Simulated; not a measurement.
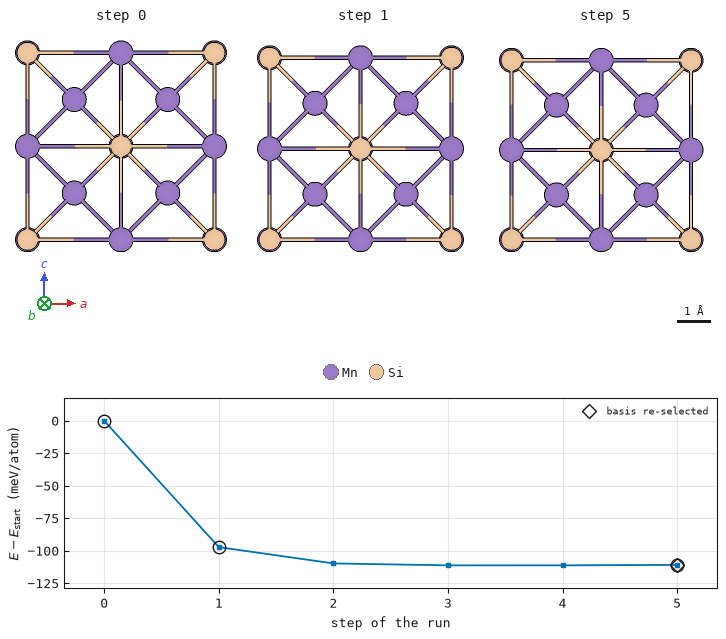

Frames of a relaxation of solid Mn3Si (set up in Fm-3m), marked on the history of the run. A ball-and-stick model of the conventional cell (4 times the calculation's cell), seen along the b axis. Lengths and directions refer to the drawn axes.

The run lets cell and atoms move.

The calculation used Kohn-Sham DFT of a periodic cell, LDA, built-in PAW.

The input:
```yaml
crystal:
  lattice:
    - [0.0, 2.861, 2.861]
    - [2.861, 0.0, 2.861]
    - [2.861, 2.861, 0.0]
  atoms:
    - { symbol: Mn, position: [0.75, 0.75, 0.75], spin: 4.0 }
    - { symbol: Mn, position: [0.25, 0.25, 0.25], spin: 4.0 }
    - { symbol: Mn, position: [0.5, 0.5, 0.5], spin: 4.0 }
    - { symbol: Si, position: [0.0, 0.0, 0.0] }
hamiltonian:
  xc: lda
  pseudopotentials: { kind: paw }
magnetization:
  spin_polarized: true
kpoints:
  mp_grid: { grid: [8, 8, 8] }
scf:
  occupations: { method: fermi_dirac, width: 0.05 }
output:
  forces: true
  stress: true
  write_density: true
  write_potential: true
  elf: true
  volumetric_format: npy
relax:
  f_tol: 0.01
  max_steps: 40
  cell: { stress_tol: 0.05 }
```

Command:
```bash
dft run input.yaml --threads 2 --pin off --max-ram 5632MiB --backend cpu --events-out ev --progress --plain --runs-dir out
```

Q: Describe the path.

A: Over 4 accepted moves (5 points after the start) the energy falls by 111 meV per atom. All forces vanish by symmetry, so only the cell relaxes. The pressure goes from −23.26 to −0.05 GPa. At 1 point the geometry stayed and the basis and grid were re-selected for the new cell (energy shift of 0.4 meV per atom at most each time). The atoms keep their places relative to the cell (all moves are under 0.005 Å). The volume changes by −11.5 %, with a = b = c 5.722 → 5.494 Å (−4.0 %). Some distances before and after: Mn–Si 2.861 → 2.747 Å, Mn–Mn 2.861 → 2.747 Å, Mn–Mn 2.478 → 2.379 Å, Mn–Si 2.478 → 2.379 Å. The space group stays Fm-3m (No. 225). The program noted that the starting moments weren't kept. Cost: 15 s on 2 threads of Intel(R) Xeon(R) 6975P-C (Granite Rapids), on a shared host, peak memory 0.45 GiB. Energy changes below include the shifts from bases selected anew. From step 0 to 1: volume −7.8 %, energy −97.1 meV per atom. From step 1 to 5: volume −4.0 %, energy −13.7 meV per atom.

```csv
step,"E − E(0), meV/atom","pressure, GPa","volume, Å³/atom",note
0,0.00,-23.26,11.709,
1,-97.12,-9.78,10.801,
2,-109.65,3.55,10.225,
3,-111.12,-0.16,10.372,
4,-111.13,0.00,10.366,
5,-110.78,-0.05,10.366,"same geometry, new basis"
```

Limits of the set-up: only the magnetic order of this start and cell was tried (total moment 1.4 μB per cell).
